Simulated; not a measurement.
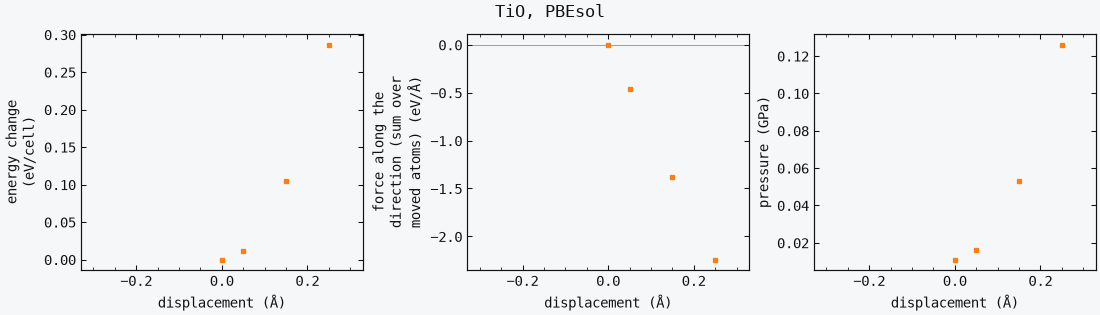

The figure shows the energy change, force along the direction (sum over moved atoms) and pressure against displacement for TiO, space group P-62m (No. 189).

Structure:
```yaml
crystal:
  lattice:
    - [4.95844, 0.00000, 0.00000]
    - [-2.47922, 4.29413, 0.00000]
    - [0.00000, 0.00000, 2.83597]
  atoms:
    - { symbol: Ti, position: [0.66667, 0.33333, 0.50000] }
    - { symbol: Ti, position: [0.33333, 0.66667, 0.50000] }
    - { symbol: Ti, position: [0.00000, 0.00000, 0.00000] }
    - { symbol: O, position: [0.60529, 0.60529, 0.00000] }
    - { symbol: O, position: [0.39471, 0.00000, 0.00000] }
    - { symbol: O, position: [0.00000, 0.39471, 0.00000] }
```

Computed with an electronic-structure code: one atom of a crystal moved along a line, all else fixed, by plane-wave density functional theory with PAW datasets, free energies less that of the undisturbed cell, pressure positive in compression; scalar-relativistic. Level: PBEsol, no spin polarisation.

- wave cutoff: 420 eV
- k mesh: 12×12×16
- occupations: Gaussian
- smearing width: 0.15 eV
- k shift: (0, 0, 0) (mesh steps)
- start: relaxed
- moved atom: 3
- direction: (0, 0, −1) (Cartesian unit vector)

The points at displacement −0.2, 0.1 and 0.3 follow from computed ones by symmetry.

The points at displacement −0.30 Å, −0.20 Å, −0.10 Å, 0.10 Å, 0.20 Å and 0.30 Å are left out of the plot. What values does the calculation give there?

```json
{"displacement (Å)": "-0.30", "energy change (eV/cell)": "0.4083", "force along the direction (sum over moved atoms) (eV/Å)": "2.63", "pressure (GPa)": "0.172"}
{"displacement (Å)": "-0.20", "energy change (eV/cell)": "0.1847", "force along the direction (sum over moved atoms) (eV/Å)": "1.82", "pressure (GPa)": "0.085"}
{"displacement (Å)": "-0.10", "energy change (eV/cell)": "0.0466", "force along the direction (sum over moved atoms) (eV/Å)": "0.93", "pressure (GPa)": "0.030"}
{"displacement (Å)": "0.10", "energy change (eV/cell)": "0.0466", "force along the direction (sum over moved atoms) (eV/Å)": "-0.93", "pressure (GPa)": "0.030"}
{"displacement (Å)": "0.20", "energy change (eV/cell)": "0.1847", "force along the direction (sum over moved atoms) (eV/Å)": "-1.82", "pressure (GPa)": "0.085"}
{"displacement (Å)": "0.30", "energy change (eV/cell)": "0.4083", "force along the direction (sum over moved atoms) (eV/Å)": "-2.63", "pressure (GPa)": "0.172"}
```

Keep in mind: no spin polarisation, a magnetic state may lie lower.

Time and hardware: 7 of the runs behind this (PBEsol single point; inputs of 6 atoms) took 31 to 65 s of wall time each (median 47 s), on one thread of Arm Neoverse V1. Launch command: `dft run input.yaml --threads 1 --pin off --max-ram 2560MiB --backend cpu --events-out ev --progress --plain --runs-dir out`. The hosts were shared with other jobs. The program was a development build.
